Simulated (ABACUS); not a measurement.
## Run report: ZrSe2, single-point calculation at one volume of an equation of state (part 2 of 2)

Continued. System: ZrSe2 (3 atoms in the cell). Method: Kohn-Sham DFT of a periodic cell, PBE, PseudoDojo NC SR 0.4.1 PBE standard, no spin polarisation (ABACUS 3.10.1); cutoff 1360.57 eV, 8×8×5 k-mesh, fermi-dirac of 0.05 eV. The structure derives from an entry of the Crystallography Open Database. It belongs to a series of runs on one base structure; here: volume scaled by 0.94.

Geometry of the input (Å; fractional positions):
```
3.7205  0.0000  0.0000
-1.8602  3.2220  0.0000
0.0000  0.0000  6.0656
Zr 0.0000  0.0000  0.0000
Se 0.6667  0.3333  0.7500
Se 0.3333  0.6667  0.2500
```

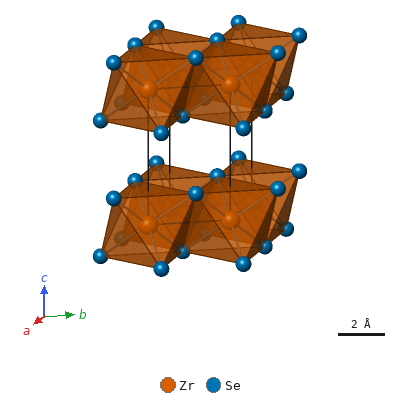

Figure 1. The input geometry (polyhedral view of the cell of the calculation, seen slightly off an axis; polyhedra are completed across the faces of the cell).

## Log, continued
```
----------------------------------------------------------
     Energy           Rydberg                 eV
----------------------------------------------------------
 E_KohnSham     -586.4402673439      -7978.9291725204
 E_Harris       -586.6383662261      -7981.6244460857
 E_Fermi        0.7432275252         10.1121292526
----------------------------------------------------------

 LCAO ALGORITHM --------------- ION=   1  ELEC=   3--------------------------------

 Density error is 0.0132850862429
----------------------------------------------------------
     Energy           Rydberg                 eV
----------------------------------------------------------
 E_KohnSham     -586.4506350823      -7979.0702328374
 E_Harris       -586.2235929092      -7975.9811655976
 E_Fermi        0.7503174753         10.2085929730
----------------------------------------------------------

 LCAO ALGORITHM --------------- ION=   1  ELEC=   4--------------------------------

 Density error is 0.00254039300772
----------------------------------------------------------
     Energy           Rydberg                 eV
----------------------------------------------------------
 E_KohnSham     -586.4550808937      -7979.1307212059
 E_Harris       -586.4236271311      -7978.7027708108
 E_Fermi        0.7493042267         10.1948070181
----------------------------------------------------------

 LCAO ALGORITHM --------------- ION=   1  ELEC=   5--------------------------------

 Density error is 0.000221109857195
----------------------------------------------------------
     Energy           Rydberg                 eV
----------------------------------------------------------
 E_KohnSham     -586.4552372954      -7979.1328491593
 E_Harris       -586.4535706580      -7979.1101733946
 E_Fermi        0.7502602679         10.2078146261
----------------------------------------------------------

 LCAO ALGORITHM --------------- ION=   1  ELEC=   6--------------------------------

 Density error is 3.70014588725e-05
----------------------------------------------------------
     Energy           Rydberg                 eV
----------------------------------------------------------
 E_KohnSham     -586.4552374188      -7979.1328508388
 E_Harris       -586.4532122303      -7979.1052967350
 E_Fermi        0.7503140538         10.2085464215
----------------------------------------------------------

 LCAO ALGORITHM --------------- ION=   1  ELEC=   7--------------------------------

 Density error is 1.4200565237e-05
----------------------------------------------------------
     Energy           Rydberg                 eV
----------------------------------------------------------
 E_KohnSham     -586.4552374189      -7979.1328508404
 E_Harris       -586.4548416811      -7979.1274665508
 E_Fermi        0.7503293763         10.2087548944
----------------------------------------------------------

 LCAO ALGORITHM --------------- ION=   1  ELEC=   8--------------------------------

 Density error is 8.55991275812e-07
----------------------------------------------------------
     Energy           Rydberg                 eV
----------------------------------------------------------
 E_KohnSham     -586.4552374220      -7979.1328508823
 E_Harris       -586.4552233816      -7979.1326598530
 E_Fermi        0.7503323156         10.2087948863
----------------------------------------------------------

 LCAO ALGORITHM --------------- ION=   1  ELEC=   9--------------------------------

 Density error is 3.70833841439e-07
----------------------------------------------------------
     Energy           Rydberg                 eV
----------------------------------------------------------
 E_KohnSham     -586.4552374220      -7979.1328508826
 E_Harris       -586.4552339200      -7979.1328032347
 E_Fermi        0.7503326633         10.2087996162
----------------------------------------------------------

 LCAO ALGORITHM --------------- ION=   1  ELEC=  10--------------------------------

 Density error is 2.0944759898e-08
----------------------------------------------------------
     Energy           Rydberg                 eV
----------------------------------------------------------
 E_KohnSham     -586.4552374220      -7979.1328508827
 E_KS(sigma->0) -586.4552123585      -7979.1325098754
 E_Harris       -586.4552375189      -7979.1328521998
 E_band         -62.0787894440       -844.6252613805
 E_one_elec     -312.7941929356      -4255.7833252360
 E_Hartree      167.7675501674       2282.5946217776
 E_xc           -117.0499205577      -1592.5458700318
 E_Ewald        -324.3786239690      -4413.3975953779
 E_entropy(-TS) -0.0000501271        -0.0006820146
 E_descf        0.0000000000         0.0000000000
 E_exx          0.0000000000         0.0000000000
 E_Fermi        0.7503326127         10.2087989283
----------------------------------------------------------

 charge density convergence is achieved
 final etot is -7979.1328509 eV
 EFERMI = 10.208798928 eV

 STATE ENERGY(eV) AND OCCUPATIONS    NSPIN == 1
 1/40 kpoint (Cartesian) = 0.0000 0.0000 0.0000 (2066 pws)
       1       -39.3181     0.00625000
       2       -37.0113     0.00625000
       3       -37.0113     0.00625000
       4       -37.0112     0.00625000
       5       -37.0112     0.00625000
       6       -36.9965     0.00625000
       7       -36.9965     0.00625000
       8       -36.9961     0.00625000
       9       -36.9961     0.00625000
      10       -36.9937     0.00625000
      11       -36.9935     0.00625000
      12       -17.4224     0.00625000
      13       -17.2836     0.00625000
      14       -17.2836     0.00625000
      15       -3.50905     0.00625000
      16       -2.05926     0.00625000
      17        5.04378     0.00625000
      18        7.08116     0.00625000
      19        7.08116     0.00625000
      20        9.99958     0.00615623
      21        9.99958     0.00615623
      22        10.0491     0.00600401
      23        11.0788    1.73321e-10
      24        11.0788    1.73321e-10
      25        11.6523    1.81003e-15
      26        14.6538    1.53835e-41
      27        14.6538    1.53835e-41

 2/40 kpoint (Cartesian) = -0.033598 0.019398 0.0000 (2073 pws)
       1       -39.3163      0.0375000
       2       -37.0113      0.0375000
       3       -37.0113      0.0375000
       4       -37.0110      0.0375000
       5       -37.0105      0.0375000
       6       -36.9965      0.0375000
       7       -36.9964      0.0375000
       8       -36.9961      0.0375000
       9       -36.9960      0.0375000
      10       -36.9937      0.0375000
      11       -36.9935      0.0375000
      12       -17.4146      0.0375000
      13       -17.3202      0.0375000
      14       -17.2913      0.0375000
      15       -3.34990      0.0375000
      16       -2.08802      0.0375000
      17        5.27041      0.0375000
      18        6.86827      0.0375000
      19        7.17286      0.0375000
      20        8.80351      0.0375000
      21        9.44805      0.0375000
      22        10.0173      0.0367027
      23        11.1668    1.79062e-10
      24        11.6597    9.36400e-15
      25        11.9190    5.23651e-17
      26        14.1686    1.51372e-36
      27        14.6001    2.69972e-40

 3/40 kpoint (Cartesian) = -0.067196 0.038796 0.0000 (2049 pws)
       1       -39.3119      0.0375000
       2       -37.0113      0.0375000
       3       -37.0113      0.0375000
       4       -37.0108      0.0375000
       5       -37.0088      0.0375000
       6       -36.9965      0.0375000
       7       -36.9963      0.0375000
       8       -36.9961      0.0375000
       9       -36.9958      0.0375000
      10       -36.9935      0.0375000
      11       -36.9933      0.0375000
      12       -17.4097      0.0375000
      13       -17.3916      0.0375000
      14       -17.3098      0.0375000
      15       -2.94297      0.0375000
      16       -2.14465      0.0375000
      17        5.85582      0.0375000
      18        6.57402      0.0375000
      19        7.15075      0.0375000
      20        7.34140      0.0375000
      21        8.84287      0.0375000
      22        9.38137      0.0375000
      23        10.9085    3.13702e-08
      24        12.2600    5.71686e-20
      25        12.4463    1.37896e-21
      26        14.5417    8.69217e-40
      27        14.7985    5.10916e-42

 4/40 kpoint (Cartesian) = -0.10079 0.058193 0.0000 (2025 pws)
       1       -39.3074      0.0375000
       2       -37.0114      0.0375000
       3       -37.0113      0.0375000
       4       -37.0106      0.0375000
       5       -37.0071      0.0375000
       6       -36.9965      0.0375000
       7       -36.9962      0.0375000
       8       -36.9961      0.0375000
       9       -36.9957      0.0375000
      10       -36.9933      0.0375000
      11       -36.9931      0.0375000
      12       -17.4933      0.0375000
      13       -17.3719      0.0375000
      14       -17.3283      0.0375000
      15       -2.53133      0.0375000
      16       -2.14861      0.0375000
      17        5.60410      0.0375000
      18        6.56974      0.0375000
      19        6.92997      0.0375000
      20        7.37232      0.0375000
      21        8.33604      0.0375000
      22        8.61504      0.0375000
      23        10.6783    3.13188e-06
      24        12.5690    1.18374e-22
      25        12.9657    4.24284e-26
      26        15.0715    2.17230e-44
      27        15.2652    4.51938e-46

 5/40 kpoint (Cartesian) = 0.13439 0.23277 0.0000 (2082 pws)
       1       -39.3056      0.0187500
       2       -37.0114      0.0187500
       3       -37.0113      0.0187500
       4       -37.0105      0.0187500
       5       -37.0064      0.0187500
       6       -36.9965      0.0187500
       7       -36.9963      0.0187500
       8       -36.9961      0.0187500
       9       -36.9956      0.0187500
      10       -36.9932      0.0187500
      11       -36.9930      0.0187500
      12       -17.5278      0.0187500
      13       -17.3629      0.0187500
      14       -17.3360      0.0187500
      15       -2.42267      0.0187500
      16       -2.06484      0.0187500
      17        5.11593      0.0187500
      18        6.92840      0.0187500
      19        7.14998      0.0187500
      20        7.33392      0.0187500
      21        7.75181      0.0187500
      22        8.59988      0.0187500
      23        10.5897    9.21520e-06
      24        12.7027    4.08708e-24
      25        13.1064    1.27202e-27
      26        15.1924    9.68967e-46
      27        15.4891    2.56257e-48

 6/40 kpoint (Cartesian) = -0.033598 0.058193 0.0000 (2049 pws)
       1       -39.3132      0.0375000
       2       -37.0114      0.0375000
       3       -37.0111      0.0375000
       4       -37.0110      0.0375000
       5       -37.0093      0.0375000
       6       -36.9965      0.0375000
       7       -36.9964      0.0375000
       8       -36.9961      0.0375000
       9       -36.9959      0.0375000
      10       -36.9935      0.0375000
      11       -36.9934      0.0375000
      12       -17.4004      0.0375000
      13       -17.3779      0.0375000
      14       -17.3084      0.0375000
      15       -3.06493      0.0375000
      16       -2.13080      0.0375000
      17        5.69183      0.0375000
      18        6.64991      0.0375000
      19        7.19294      0.0375000
      20        7.79538      0.0375000
      21        8.61866      0.0375000
      22        9.69939      0.0374986
      23        11.3047    1.13605e-11
      24        11.8903    9.29584e-17
      25        12.4243    2.14145e-21
      26        14.1762    1.29940e-36
      27        14.6145    2.02578e-40

[... levels at 34 further k points ...]

 correction force for each atom along direction 1 is -8.48858e-16
 correction force for each atom along direction 2 is 1.24784e-14
 correction force for each atom along direction 3 is 3.78447e-14
------------------------------------------------------------------------------------------
 TOTAL-FORCE (eV/Angstrom)
------------------------------------------------------------------------------------------
                       Zr1         0.0000000000         0.0000000000         0.0000000000
                       Se1         0.0000000000         0.0000000000        -1.1594847456
                       Se2         0.0000000000         0.0000000000         1.1594847456
------------------------------------------------------------------------------------------

----------------------------------------------------------------
 TOTAL-STRESS (KBAR)
----------------------------------------------------------------
        80.7735991012         0.0000000013         0.0000000000
         0.0000000013        80.7735991006         0.0000000000
         0.0000000000        -0.0000000000        93.6996158976
----------------------------------------------------------------
 TOTAL-PRESSURE: 85.082271 KBAR

 --------------------------------------------
 !FINAL_ETOT_IS -7979.1328508826891266 eV
 --------------------------------------------
```

## Standard output
```
ABACUS v3.10.1

               Atomic-orbital Based Ab-initio Computation at UStc

%%%%%%%%%%%%%%%%%%%%%%%%%%%%%%%%%%%%%%%%%%%%%%%%%%%%%%%%%%%%%%%%%%%%%%%%%%%%%%%%%%%%%%%%%%%%%%%%%%%%%%%%%
 Warning: the number of valence electrons in pseudopotential > 4 for Zr: [Kr] 4d2 5s2
 Warning: the number of valence electrons in pseudopotential > 6 for Se: [Ar] 3d10 4s2 4p4
 Pseudopotentials with additional electrons can yield (more) accurate outcomes, but may be less efficient.
 If you're confident that your chosen pseudopotential is appropriate, you can safely ignore this warning.
%%%%%%%%%%%%%%%%%%%%%%%%%%%%%%%%%%%%%%%%%%%%%%%%%%%%%%%%%%%%%%%%%%%%%%%%%%%%%%%%%%%%%%%%%%%%%%%%%%%%%%%%%

 UNIFORM GRID DIM        : 45 * 45 * 75
 UNIFORM GRID DIM(BIG)   : 9 * 9 * 15
 ---------------------------------------------------------
 Self-consistent calculations for electrons
 ---------------------------------------------------------
 SPIN    KPOINTS         PROCESSORS  THREADS     NBASE
 1       40              4           4           62
 ---------------------------------------------------------
 Use Systematically Improvable Atomic bases
 ---------------------------------------------------------
 ELEMENT ORBITALS        NBASE       NATOM       XC
 Zr      3s2p2d1f-8au    26          1
 Se      2s2p2d-7au      18          2
 ---------------------------------------------------------
 Initial plane wave basis and FFT box
 ---------------------------------------------------------
 -------------------------------------------
 SELF-CONSISTENT :
 -------------------------------------------
 START CHARGE      : atomic
 ITER       ETOT/eV          EDIFF/eV         DRHO
 GE1     -7.97883287e+03   0.00000000e+00   4.2599e-02
 GE2     -7.97892917e+03  -9.62983811e-02   1.7601e-02
 GE3     -7.97907023e+03  -1.41060317e-01   1.3285e-02
 GE4     -7.97913072e+03  -6.04883685e-02   2.5404e-03
 GE5     -7.97913285e+03  -2.12795339e-03   2.2111e-04
 GE6     -7.97913285e+03  -1.67952955e-06   3.7001e-05
 GE7     -7.97913285e+03  -1.55297594e-09   1.4201e-05
 GE8     -7.97913285e+03  -4.19597393e-08   8.5599e-07
 GE9     -7.97913285e+03  -2.67594459e-10   3.7083e-07
 GE10    -7.97913285e+03  -8.66201717e-11   2.0945e-08
----------------------------------------------------------------
 TOTAL-STRESS (KBAR)
----------------------------------------------------------------
        80.7735991012         0.0000000013         0.0000000000
         0.0000000013        80.7735991006         0.0000000000
         0.0000000000        -0.0000000000        93.6996158976
----------------------------------------------------------------
 TOTAL-PRESSURE: 85.082271 KBAR
```

## Results in brief

- outcome: converged
- space group (tolerance 0.01 Å): P-3m1 (164)
- electrons treated: 44
- free energy: −7979.1329 eV
- Fermi energy: 10.209 eV
- gap on the k-point mesh: 0.34 eV
- pressure: 8.51 GPa
- largest force (length of the vector): 1.159 eV/Å
- hardware: 4 threads of AMD EPYC (Zen 3), 24 GiB of memory available, shared host

## Notes

Points of doubt noted for this run: home made orbitals. The cell is under a pressure of 8.5 GPa at this level, so it is not at its volume of zero pressure.
